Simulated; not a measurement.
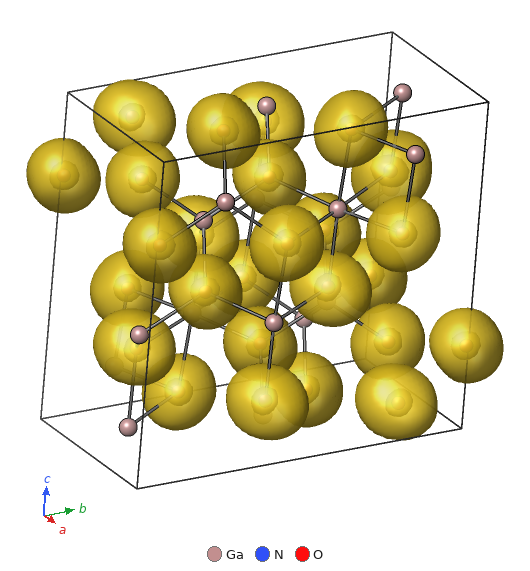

The picture shows: Ga16NO23 (cell with a defect). Isosurface of the ELF at 0.65 (yellow), seen slightly off an axis. Only the valence region is drawn (cores and ρ < 0.01 e/Å³ removed). Sticks mark near contacts.

Spin-polarised.

Theory: DFT PBE, scalar-relativistic, plane waves, PAW.

In a PAW calculation such maps are meaningful between the atoms, not at the nuclei.

```
Ga N O
1.0
     4.82471   -1.54176    5.71919
     6.22743    4.62527    0.01149
    -1.40272    6.16703    5.70769
Ga N O
16 1 23
Direct
  0.71512 0.46594 0.07979
  0.96371 0.21508 0.83030
  0.46497 0.71546 0.32940
  0.20864 0.96878 0.57570
  0.03557 0.78554 0.17026
  0.28578 0.53470 0.92060
  0.78604 0.03604 0.41935
  0.53640 0.28666 0.66961
  0.90099 0.41747 0.41097
  0.14959 0.16851 0.16236
  0.65448 0.66641 0.66044
  0.40022 0.92003 0.91425
  0.84920 0.83309 0.83805
  0.09985 0.58325 0.58685
  0.59926 0.08448 0.08736
  0.34891 0.33526 0.33603
  0.42316 0.89513 0.68478
  0.67916 0.64918 0.42901
  0.17443 0.15321 0.93318
  0.92764 0.40199 0.18045
  0.32368 0.34759 0.56860
  0.57130 0.09909 0.32056
  0.07464 0.60102 0.81701
  0.82306 0.85167 0.06855
  0.66669 0.68432 0.90388
  0.91251 0.43565 0.65162
  0.41235 0.93600 0.15139
  0.15957 0.18793 0.39907
  0.08847 0.56522 0.34783
  0.33856 0.31531 0.09836
  0.83907 0.81641 0.59713
  0.58799 0.06740 0.84788
  0.75011 0.24344 0.50478
  0.99996 0.99327 0.25538
  0.50069 0.49294 0.75629
  0.25086 0.74180 0.00645
  0.99492 0.01066 0.74233
  0.24726 0.75872 0.49078
  0.74877 0.25875 0.99456
  0.49971 0.50821 0.24375
```

Question: Identify the bonds, lone pairs and shells in this picture.

Answer: At this value the surface marks out one region wrapped around N (its valence shell) and 23 regions wrapped around O (the valence shell of each), counted in one cell of 40 atoms. Regions shared between cells count once. Profiles from the grid: Ga–O (1.85 Å): the ELF peaks at about 0.80 in the valence shell of O, 0.6 Å from its nucleus, and is about 0.40 at the midpoint. Ga–N (1.90 Å): the ELF peaks at about 0.90 in the valence shell of N, 0.6 Å from its nucleus, and is about 0.50 at the midpoint.

Question: Does the calculation make it a metal, or give it a gap?

Answer: It is gapped, with a Kohn–Sham gap of 1.4 eV at the computed k-points (the band edges may lie off the mesh, which would make the gap smaller).

The PBE relaxation behind this (40 atoms in its input) needed 2.9 min of wall time on 8 threads of Intel Xeon at 2.5 GHz (Skylake/Cascade Lake), with a peak memory of 3.6 GiB. Command: `dft run input.yaml --threads 8 --pin off --max-ram 22528MiB --backend cpu --events-out ev --progress --plain --runs-dir out`. The host was shared, and the program was a development build.
